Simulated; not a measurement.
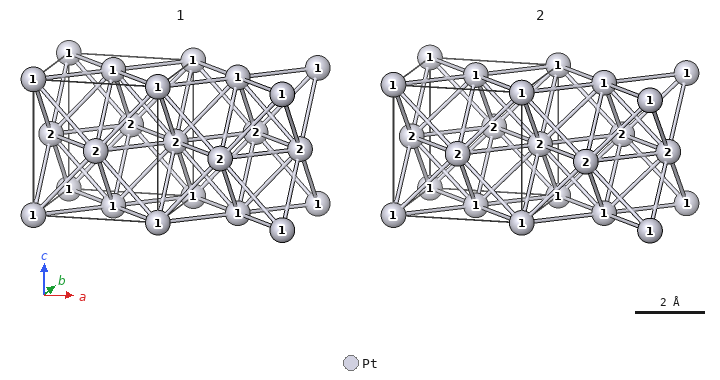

Two geometries of a crystal of Pt (set up in Fm-3m): one is the relaxed structure, the other was perturbed away from it. The picture is a ball-and-stick view of the conventional cell (2 times the calculation's cell), repeated 2 × 1 × 1 with one cell outlined, seen slightly off an axis. Lengths and directions refer to the drawn axes.

Level of theory: DFT PBEsol, scalar-relativistic, plane waves, PAW. (plane-wave cutoff 420 eV; k-point mesh 18 × 18 × 14; occupations gaussian; smearing width 0.1 eV; no spin polarisation)

Question: Which is the distorted one, and what does the distortion cost?

Answer: Structure 1 is the perturbed one. Biaxial strain in the a–b plane, −3.0 %, is applied. The c axis and the atoms are relaxed. It costs 25.8 meV per atom. The pressure goes from 0.0 to 6.8 GPa. The principal stresses (compression positive) are 0.0 GPa along c and 10.2 GPa across it. Cell: a = b 3.918 → 3.801 Å (−3.0 %), c 3.918 → 4.082 Å (+4.2 %). Volume −2.0 %. No atom moves by more than 0.005 Å relative to the cell. Near-neighbour distances before and after: Pt–Pt 2.770 → 2.687 to 2.789 Å. The space group (tolerance 0.01 Å) goes from Fm-3m (No. 225) to I4/mmm (No. 139).

Wall times with 2 atoms in the input, where recorded: PBEsol single point, 13 s on one thread of Intel Xeon Platinum 8259CL (Skylake/Cascade Lake); PBEsol cell relaxation, 89 s on one thread of Arm Neoverse V1. The times give a sense of scale, and aren't a controlled comparison. The hosts were shared, so the times are rough. The program was a development build.
